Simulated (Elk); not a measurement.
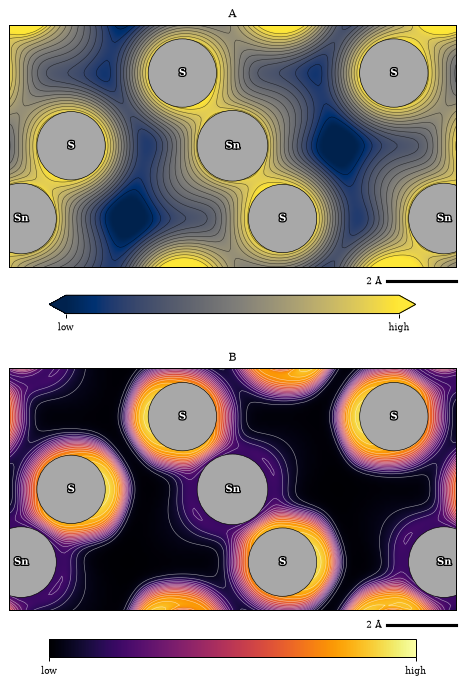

SnS2: 2 fields on the (110) plane of the conventional cell, with unlabelled colour scales. Grey discs cover the atomic cores.

Space group P6₃mc; a cell that goes back to a database of computed crystals (as listed there, or changed since), not necessarily the ambient phase.

Level of theory: Kohn-Sham DFT of a periodic cell, PBEsol, APW+lo converged in Elk.

```xyz
6
Lattice="3.6758 0.0000 0.0000 -1.8379 3.1834 0.0000 0.0000 0.0000 12.3389" Properties=species:S:1:pos:R:3 pbc="T T T"
Sn    1.8379    1.0611    1.5425
Sn    0.0000    2.1223    7.7120
S     0.0000    0.0000    6.2508
S     0.0000    0.0000    0.0813
S     0.0000    2.1223    3.0033
S     1.8379    1.0611    9.1728
```

Match the panels to the quantities (electron density and electron localisation function).

Answer. Panel A: electron density. Panel B: electron localisation function. From the grid: Sn–S (2.58 Å): the density is about 0.44 e/Å³ at the midpoint; the ELF peaks at about 0.85 in the valence shell of S, 0.9 Å from its nucleus, and drops to about 0.20 between the two atoms.

Cost: the PBEsol single point behind this (6 atoms in its input) took 9.1 min of wall time on 8 threads of Intel Xeon 6975P-C (Granite Rapids). Command: `OMP_NUM_THREADS=8 elk`. The host was shared with other jobs.
